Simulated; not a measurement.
```yaml
crystal:
  lattice:
    - [3.18205, 0.00000, 0.00000]
    - [0.00000, 3.18205, 0.00000]
    - [0.00000, 0.00000, 8.60921]
  atoms:
    - { symbol: Ru, position: [0.00000, 0.00000, 0.00000] }
    - { symbol: Ru, position: [0.50000, 0.50000, 0.50000] }
    - { symbol: Al, position: [0.00000, 0.00000, 0.34080] }
    - { symbol: Al, position: [0.50000, 0.50000, 0.84080] }
    - { symbol: Al, position: [0.00000, 0.00000, 0.65920] }
    - { symbol: Al, position: [0.50000, 0.50000, 0.15920] }
```

Space group I4/mmm; a structure from a database of computed crystals, not necessarily the ambient phase; computed pressure about −6 GPa in this cell.

Theory: Kohn-Sham DFT of a periodic cell, PBE, built-in PAW.

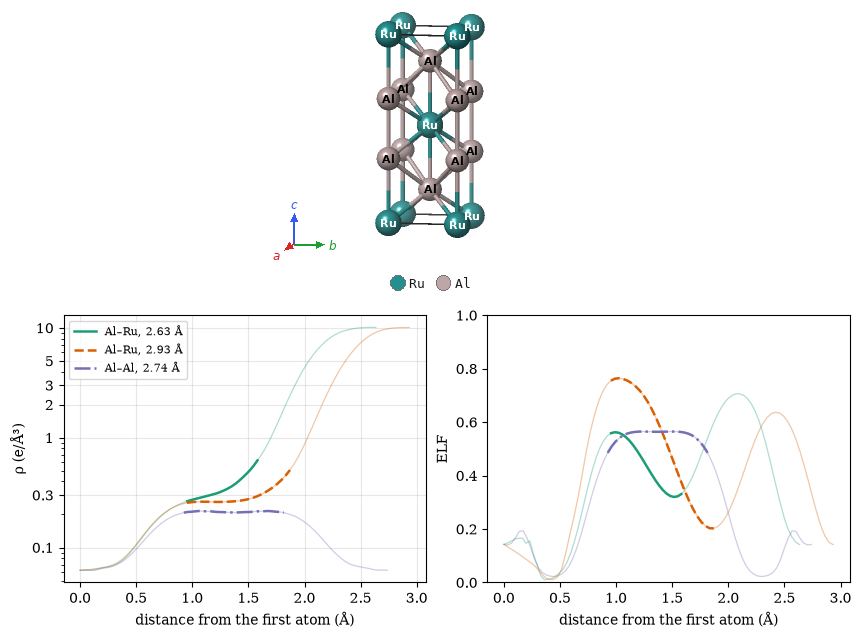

Al$_{2}$Ru. Valence electron density and ELF along straight lines between neighbouring atoms. Thin, pale parts lie inside the atomic spheres. The structure is drawn too.

In a PAW calculation such maps are meaningful between the atoms, not at the nuclei.

### Compare the contacts.

Al–Ru (2.63 Å): ρ at the midpoint is about 0.34 e/Å³; the ELF is about 0.40 at the midpoint.
Al–Ru (2.93 Å): ρ at the midpoint is about 0.27 e/Å³; the ELF is about 0.50 at the midpoint.
Al–Al (2.74 Å): ρ is about 0.21 e/Å³ halfway; the ELF is about 0.55 at the midpoint.

Time and hardware: the PBE single point behind this (3 atoms in its input) needed 4.2 s on 2 threads of Intel Xeon at 2.7 GHz, with a peak memory of 0.44 GiB. The command was `dft run input.yaml --threads 2 --pin off --max-ram 5120MiB --backend cpu --events-out ev --progress --plain --runs-dir out`. The host was shared, and the program was a development build.
